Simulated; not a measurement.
Single-point calculation of GdScGe (part 1 of 3)

GdScGe (I4/mmm, 24 atoms in the cell), computed with DFT PBE, scalar-relativistic, plane waves, PAW, spin-polarised.

The structure derives from a Materials Project entry. It belongs to a series of runs on one base structure; here: the perfect crystal in a cell of 24 atoms. Figures and captions count atoms from 1; the log counts them from 0 in places.

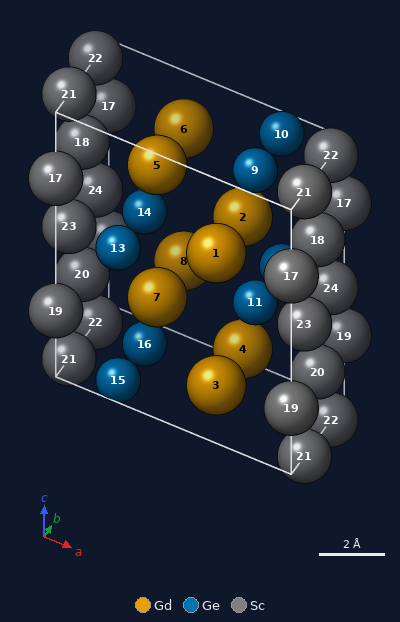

The input geometry (spheres-only view of the cell of the calculation, seen slightly off an axis; atoms are numbered from 1 in the order of the input). An atom can appear more than once, as a periodic image.

**Input file**
```yaml
crystal:
  lattice:
    - [2.130233574, -2.130233574, -7.8643637763]
    - [-8.5209342959, 0.0, 0.0]
    - [0.0, 8.5209342959, 0.0]
  atoms:
    - { symbol: Gd, position: [0.6452461267, 0.1613115317, 0.6613115317], spin: 7.93 }
    - { symbol: Gd, position: [0.6452461267, 0.6613115317, 0.6613115317], spin: 7.93 }
    - { symbol: Gd, position: [0.6452461267, 0.1613115317, 0.1613115317], spin: 7.93 }
    - { symbol: Gd, position: [0.6452461267, 0.6613115317, 0.1613115317], spin: 7.93 }
    - { symbol: Gd, position: [0.3547538733, 0.3386884683, 0.8386884683], spin: 7.93 }
    - { symbol: Gd, position: [0.3547538733, 0.8386884683, 0.8386884683], spin: 7.93 }
    - { symbol: Gd, position: [0.3547538733, 0.3386884683, 0.3386884683], spin: 7.93 }
    - { symbol: Gd, position: [0.3547538733, 0.8386884683, 0.3386884683], spin: 7.93 }
    - { symbol: Ge, position: [0.7488880607, 0.4372220152, 0.9372220152] }
    - { symbol: Ge, position: [0.7488880607, 0.9372220152, 0.9372220152] }
    - { symbol: Ge, position: [0.7488880607, 0.4372220152, 0.4372220152] }
    - { symbol: Ge, position: [0.7488880607, 0.9372220152, 0.4372220152] }
    - { symbol: Ge, position: [0.2511119393, 0.0627779848, 0.5627779848] }
    - { symbol: Ge, position: [0.2511119393, 0.5627779848, 0.5627779848] }
    - { symbol: Ge, position: [0.2511119393, 0.0627779848, 0.0627779848] }
    - { symbol: Ge, position: [0.2511119393, 0.5627779848, 0.0627779848] }
    - { symbol: Sc, position: [0.0, 0.0, 0.75], spin: 0.2 }
    - { symbol: Sc, position: [0.0, 0.5, 0.75], spin: 0.2 }
    - { symbol: Sc, position: [0.0, 0.0, 0.25], spin: 0.2 }
    - { symbol: Sc, position: [0.0, 0.5, 0.25], spin: 0.2 }
    - { symbol: Sc, position: [0.0, 0.25, 0.0], spin: 0.2 }
    - { symbol: Sc, position: [0.0, 0.75, 0.0], spin: 0.2 }
    - { symbol: Sc, position: [0.0, 0.25, 0.5], spin: 0.2 }
    - { symbol: Sc, position: [0.0, 0.75, 0.5], spin: 0.2 }
basis:
  ecutwfc: 420
  xc_grid: 2
kpoints:
  mp_grid: { grid: [3, 3, 3], shift: [0.0, 0.0, 0.0] }
hamiltonian:
  xc: pbe
scf:
  occupations: { method: gaussian, width: 0.05 }
  lower_state_search: "off"
output:
  forces: true
  stress: true
  eigenvalues: true
  populations: true
magnetization:
  spin_polarized: true
```

Launch command:
```bash
dft run input.yaml --threads 8 --pin off --max-ram 14336MiB --backend cpu --events-out ev --progress --plain --runs-dir out
```

**Log**
```
Gd: projections on atomic orbitals take those of the free atom [Kr 4d10] 4f7 5s2 5p6 5d1 6s2, of charge +0.00 (hamiltonian.pseudopotentials.projection_atoms); the dataset's partial waves leave at most 2.5e-4 of an orbital's norm unspanned inside its sphere
Engine: dft, aarch64-unknown-linux-gnu
Pseudopotentials: kind: paw
Pseudopotential: Gd, paw, valence charge 18, recommended cutoff 420 eV (normal), Gd.paw
Pseudopotential: Ge, paw, valence charge 14, recommended cutoff 420 eV (normal), Ge.paw
Pseudopotential: Sc, paw, valence charge 11, recommended cutoff 420 eV (normal), Sc.paw
Functional definition: PBE
  parameter kappa = 0.804
  parameter beta = 0.06672455060314922
  exchange = pbe_x(kappa = kappa, mu = beta*pi^2/3)
  correlation = pbe_c(beta = beta)
Crystal: 24 atoms, lattice volume = 571.003 Å³
Basis set: ecut = 420 eV, 11149 PW (Γ), exchange–correlation on 120×120×120 points (8 copies of the dense FFT grid, shifted against one another)
Bands: 246, of which v1, the nominal top of the filled ones, is band 172 counted from 1 (171 counted from 0)
Symmetry: 16 space group operations
Space group: I4/mmm (ITA 139), of the structure as read, at distance tolerance 8.3e-5 Å
Magnetic group: BNS 139.531 (UNI 1191), of the structure as read, at distance tolerance 8.3e-5 Å
k-points: 10 of 27
Non-local potential: Gd, projectors of the file, l = 0: 3, l = 1: 2, l = 2: 2, l = 3: 3
Non-local potential: Ge, projectors of the file, l = 0: 2, l = 1: 2, l = 2: 3, l = 3: 1
Non-local potential: Sc, projectors of the file, l = 0: 3, l = 1: 2, l = 2: 3, l = 3: 1
PAW form: soft (Blöchl's): semilocal exchange-correlation on the pseudo side does not see the compensation charge
PAW one-centre angular grid: Gd, 590 points (default); XC on 64 Gauss nodes
PAW one-centre angular grid: Ge, 590 points (default); XC on 64 Gauss nodes
PAW one-centre angular grid: Sc, 590 points (default); XC on 64 Gauss nodes
Initial density: superposition of atomic densities (chi_scale 0.1, normalization cell, long waves kept (reshape's long-wave potential 0.00 eV rms))
Starting moments: Σ|m| = 65.04 μB on 16 of 24 sites
Initial wavefunctions: pseudopotential atomic-orbital guess
Functional: x = pbe(κ = 0.804, μ = 0.2195149727645171), c = pbe(β = 0.06672455060314922)
SCF iter   1: F=—  HF=-126102.579533 eV  |F-HF|=—  |Δ(HF+E_count)|=         —  Δρ=1.76e-1 (↑1.50e-1 ↓1.76e-1)  dr2=3.72e1  dr2_m=1.37e2  M=62.960 μB ∫|m|=63.797 μB  β_m=0.30  ethr=3.10e-3  ⟨swp⟩=6.0  Hψ=19531  notcnv=0  defer=41
preconditioner: auto → Kerker (q_TF=auto, 2.507 Å⁻¹)  [metal: Δε(μ)=0.013 eV  Ē_g=13.328 eV  σ=0.050 eV  W_gap=0.15  n_scr=160 (ndim 8)  ℏωp=25.2 eV  f_vac=0.000  D(μ)=22.98/eV (n_scr^D=192)]
spin=Collinear: Kerker preconditioning applied to the charge; magnetization (m = ρ↑ − ρ↓) channel mixes plain (no charge-response kernel on spin).
SCF iter   2: F=—  HF=-126111.457814 eV  |F-HF|=—  |Δ(HF+E_count)|=    8.88e0  Δρ=1.12e-1 (↑1.12e-1 ↓1.03e-1)  dr2=6.22e0  dr2_m=6.01e1  M=60.750 μB ∫|m|=61.573 μB  β_m=0.30  ethr=3.10e-3  ⟨swp⟩=2.4  Hψ=7416  notcnv=0  defer=718
SCF iter   3: F=—  HF=-126116.872544 eV  |F-HF|=—  |Δ(HF+E_count)|=    5.41e0  Δρ=9.56e-2 (↑7.63e-2 ↓9.56e-2)  dr2=1.01e1  dr2_m=3.83e1  M=62.700 μB ∫|m|=63.794 μB  β_m=0.30  ethr=1.81e-3  ⟨swp⟩=3.1  Hψ=8884  notcnv=0  defer=686
SCF iter   4: F=—  HF=-126119.200131 eV  |F-HF|=—  |Δ(HF+E_count)|=    2.33e0  Δρ=6.68e-2 (↑5.55e-2 ↓6.68e-2)  dr2=2.00e0  dr2_m=1.95e1  M=62.693 μB ∫|m|=63.847 μB  β_m=0.30  ethr=1.81e-3  ⟨swp⟩=2.2  Hψ=6348  notcnv=0  defer=688
SCF iter   5: F=—  HF=-126120.501808 eV  |F-HF|=—  |Δ(HF+E_count)|=    1.30e0  Δρ=4.40e-2 (↑4.40e-2 ↓4.32e-2)  dr2=7.34e-2  dr2_m=9.94e0  M=62.692 μB ∫|m|=63.714 μB  β_m=0.30  ethr=5.82e-4  ⟨swp⟩=3.5  Hψ=8946  notcnv=0  defer=710
SCF iter   6: F=—  HF=-126121.278277 eV  |F-HF|=—  |Δ(HF+E_count)|=   7.76e-1  Δρ=3.20e-2 (↑3.16e-2 ↓3.20e-2)  dr2=5.75e-2  dr2_m=5.29e0  M=62.722 μB ∫|m|=63.786 μB  β_m=0.30  ethr=2.13e-5  ⟨swp⟩=2.5  Hψ=8832  notcnv=0  defer=710
SCF iter   7: F=—  HF=-126121.714529 eV  |F-HF|=—  |Δ(HF+E_count)|=   4.36e-1  Δρ=2.38e-2 (↑2.16e-2 ↓2.38e-2)  dr2=6.11e-2  dr2_m=2.70e0  M=62.737 μB ∫|m|=63.851 μB  β_m=0.30  ethr=1.67e-5  ⟨swp⟩=2.7  Hψ=9159  notcnv=0  defer=710
Mixer restart at iter 7: flushing history
spin-set hold released at iteration 7 (site moments contracting): the magnetisation degrees of freedom join the quasi-Newton model from the next iteration; the mixer history was flushed
SCF iter   8: F=—  HF=-126121.889688 eV  |F-HF|=—  |Δ(HF+E_count)|=   1.75e-1  Δρ=1.64e-2 (↑1.64e-2 ↓1.56e-2)  dr2=6.75e-3  dr2_m=1.34e0  M=62.723 μB ∫|m|=63.791 μB  β_m=0.65  ethr=1.67e-5  ⟨swp⟩=2.4  Hψ=7898  notcnv=0  defer=710
SCF iter   9: F=—  HF=-126122.339113 eV  |F-HF|=—  |Δ(HF+E_count)|=   4.49e-1  Δρ=6.05e-3 (↑2.88e-3 ↓6.05e-3)  dr2=6.41e-1  dr2_m=1.79e-2  M=62.751 μB ∫|m|=63.949 μB  β_m=0.50  ethr=1.96e-6  ⟨swp⟩=3.9  Hψ=13778  notcnv=0  defer=691
SCF iter  10: F=—  HF=-126122.137491 eV  |F-HF|=—  |Δ(HF+E_count)|=   2.02e-1  Δρ=1.20e-3 (↑3.80e-4 ↓1.20e-3)  dr2=1.88e-2  dr2_m=1.44e-3  M=62.735 μB ∫|m|=63.866 μB  β_m=0.68  ethr=1.96e-6  ⟨swp⟩=3.6  Hψ=11508  notcnv=0  defer=695
SCF iter  11: F=—  HF=-126122.135970 eV  |F-HF|=—  |Δ(HF+E_count)|=   1.52e-3  Δρ=3.41e-4 (↑3.41e-4 ↓2.10e-4)  dr2=1.77e-3  dr2_m=1.35e-4  M=62.735 μB ∫|m|=63.864 μB  β_m=0.80  ethr=1.96e-6  ⟨swp⟩=2.1  Hψ=9079  notcnv=0  defer=694
SCF iter  12: F=—  HF=-126122.135677 eV  |F-HF|=—  |Δ(HF+E_count)|=   2.93e-4  Δρ=6.09e-5 (↑6.09e-5 ↓5.86e-5)  dr2=5.26e-5  dr2_m=8.22e-6  M=62.737 μB ∫|m|=63.867 μB  β_m=0.90  ethr=5.16e-7  ⟨swp⟩=2.0  Hψ=6541  notcnv=0  defer=694
SCF iter  13: F=—  HF=-126122.135336 eV  |F-HF|=—  |Δ(HF+E_count)|=   3.41e-4  Δρ=3.40e-5 (↑2.03e-5 ↓3.40e-5)  dr2=3.92e-5  dr2_m=1.52e-6  M=62.739 μB ∫|m|=63.868 μB  β_m=0.92  ethr=1.53e-8  ⟨swp⟩=2.0  Hψ=7702  notcnv=0  defer=697
SCF iter  14: F=—  HF=-126122.135337 eV  |F-HF|=—  |Δ(HF+E_count)|=   1.09e-6  Δρ=1.41e-5 (↑1.41e-5 ↓1.06e-5)  dr2=2.46e-6  dr2_m=4.46e-7  M=62.740 μB ∫|m|=63.869 μB  β_m=0.96  ethr=1.14e-8  ⟨swp⟩=2.0  Hψ=7505  notcnv=0  defer=697
SCF iter  15: F=—  HF=-126122.135339 eV  |F-HF|=—  |Δ(HF+E_count)|=   1.52e-6  Δρ=6.25e-6 (↑4.28e-6 ↓6.25e-6)  dr2=4.49e-7  dr2_m=9.49e-8  M=62.740 μB ∫|m|=63.870 μB  β_m=0.98  ethr=7.16e-10  ⟨swp⟩=2.0  Hψ=7574  notcnv=0  defer=697
SCF iter  16: F=—  HF=-126122.135339 eV  |F-HF|=—  |Δ(HF+E_count)|=   2.65e-7  Δρ=2.18e-6 (↑2.18e-6 ↓1.74e-6)  dr2=6.02e-8  dr2_m=4.09e-9  M=62.740 μB ∫|m|=63.870 μB  β_m=0.82  ethr=2.91e-11  ⟨swp⟩=11.7  Hψ=27818  notcnv=0
SCF iter  17: F=-126122.135339 eV  HF=-126122.135339 eV  |F-HF|=7.86e-10  |Δ(HF+E_count)|=   4.77e-8  Δρ=1.08e-6 (↑1.08e-6 ↓7.82e-7)  dr2=1.34e-8  dr2_m=1.91e-9  M=62.740 μB ∫|m|=63.870 μB  ethr=1.75e-11  ⟨swp⟩=4.0  Hψ=13206  notcnv=0
SCF 1 converged in 17 iterations: F = -126122.135339 eV  dr2 = 1.34e-8
  greatest PAW one-centre occupation: 0.999 electrons in one spin orbital (limit 2), on the Gd atom at site 7 (counted from 0), in its partial waves of l = 0
```

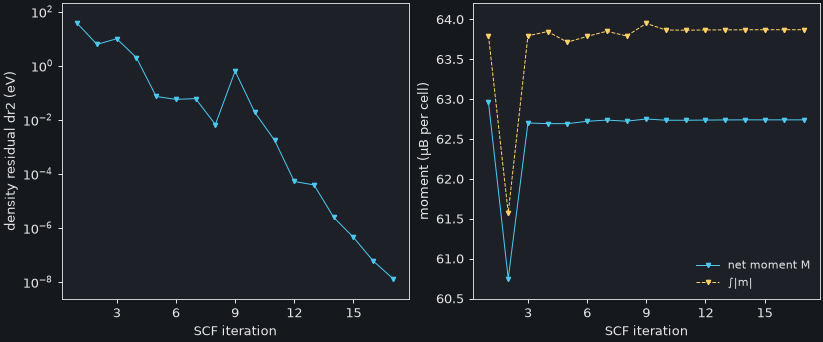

Convergence of the self-consistent field: density residual dr2 and magnetic moment against the SCF iteration. The residual comes down, with one marked jump up, by a factor of about 90, at step 9. The net moment goes from 63.0 to 62.7 μB per cell.

```
SCF converged after 17 iterations
Magnetization: 62.7401 μB (203.3700 up, 140.6300 down)
Absolute magnetization: 63.8943 μB (∫|ρ↑−ρ↓|, with the PAW one-centre terms)
Spin contamination: 0.3451 ħ² per cell (⟨S²⟩ above its minimum at these occupations)
Per-site moments (μB) at R_I (Å): [(7.201469365949464, 1.2785910333858737), (7.201469365949464, 1.2785910333858737), (7.201469365949466, 1.2785910333858737), (7.201469365949466, 1.2785910333858737), (7.201469365949466, 1.2785910333858734), (7.201469365949464, 1.2785910333858734), (7.201469365949467, 1.2785910333858734), (7.201469365949467, 1.2785910333858734), (-0.055289422753959254, 1.1982305567157188), (-0.055289422753959316, 1.1982305567157188), (-0.055289422753959344, 1.1982305567157192), (-0.055289422753959275, 1.1982305567157188), (-0.05528942275395889, 1.198230556715719), (-0.05528942275395911, 1.198230556715719), (-0.05528942275395899, 1.198230556715719), (-0.05528942275395928, 1.198230556715719), (0.1509447708172535, 1.198230556715719), (0.1509447708172535, 1.198230556715719), (0.15094477081725355, 1.1982305567157188), (0.15094477081725355, 1.1982305567157188), (0.1509447708172532, 1.1982305567157188), (0.15094477081725252, 1.198230556715719), (0.1509447708172532, 1.1982305567157188), (0.15094477081725252, 1.198230556715719)]
Free energy (F): -126122.135339 eV
Harris-Foulkes:  -126122.135339 eV  (|F-HF|=7.86e-10)
Internal energy: -126122.112059 eV  (E = F + TS)
E sigma→0 (E₀):  -126122.123699 eV
Entropy (-TS):   -0.023280 eV (-0.970 meV/atom)
Fermi energy:    11.784063 eV
--- Per-component energies (eV) ---
  E_band       = -2200.475168
  E_kinetic    = 6218.756166
  E_local      = -40654.685147  (includes V_loc(G=0)·N_el)
  E_nonlocal   = 6313.410593
  E_hartree    = 16886.685208
  E_xc         = -3318.380399
  E_vxc        = -3590.991100  (∫ρ·V_xc dr)
  E_paw        = -75395.326463  (= ΣΔE_a)
  E_vpaw       = -4260.321866  (= ΣTr[D̂ρ^β])
  E_aug_tail   = 0.002757  (compensation charges beyond the density's cutoff)
  E_ewald      = -36172.574775
  E_smearing   = -0.023280  (= −TS)
  E_closure    = 0.000000  (closes the sum)
  Σ components = -126122.135339   (vs F -126122.135339, Δ=0.00e0)
--- Forces (eV/Å), atoms counted from 1 ---
  atom   1  Gd    -0.00212689     0.00212689    -0.01837134
  atom   2  Gd    -0.00212689     0.00212689    -0.01837134
  atom   3  Gd    -0.00212689     0.00212689    -0.01837134
  atom   4  Gd    -0.00212689     0.00212689    -0.01837134
  atom   5  Gd     0.00212689    -0.00212689     0.01837134
  atom   6  Gd     0.00212689    -0.00212689     0.01837134
  atom   7  Gd     0.00212689    -0.00212689     0.01837134
  atom   8  Gd     0.00212689    -0.00212689     0.01837134
  atom   9  Ge    -0.00172026     0.00172026     0.01841561
  atom  10  Ge    -0.00172026     0.00172026     0.01841561
  atom  11  Ge    -0.00172026     0.00172026     0.01841561
  atom  12  Ge    -0.00172026     0.00172026     0.01841561
  atom  13  Ge     0.00172026    -0.00172026    -0.01841561
  atom  14  Ge     0.00172026    -0.00172026    -0.01841561
  atom  15  Ge     0.00172026    -0.00172026    -0.01841561
  atom  16  Ge     0.00172026    -0.00172026    -0.01841561
  atom  17  Sc     0.00000000     0.00000000     0.00000000
  atom  18  Sc    -0.00000000     0.00000000    -0.00000000
  atom  19  Sc    -0.00000000     0.00000000     0.00000000
  atom  20  Sc    -0.00000000     0.00000000    -0.00000000
  atom  21  Sc     0.00000000     0.00000000     0.00000000
  atom  22  Sc     0.00000000    -0.00000000     0.00000000
  atom  23  Sc     0.00000000     0.00000000     0.00000000
  atom  24  Sc     0.00000000     0.00000000     0.00000000
  max |Σ_I F_I| component: 6.94e-18 eV/Å
--- Stress (GPa, compression-positive) ---
        0.049172       0.016575       0.013007
        0.016575       0.049172      -0.013007
        0.013007      -0.013007      -0.135545
  P = ⅓ Tr σ = -0.0124 GPa (-0.124 kbar)
--- Band table (eV; the first three rows and the last of 20) ---
```

Cost: the PBE single point behind this (24 atoms in its input) took 89 s (wall time) on 8 threads of Arm Neoverse V1, with a peak memory of 6 GiB. The host was shared, and the program was a development build.
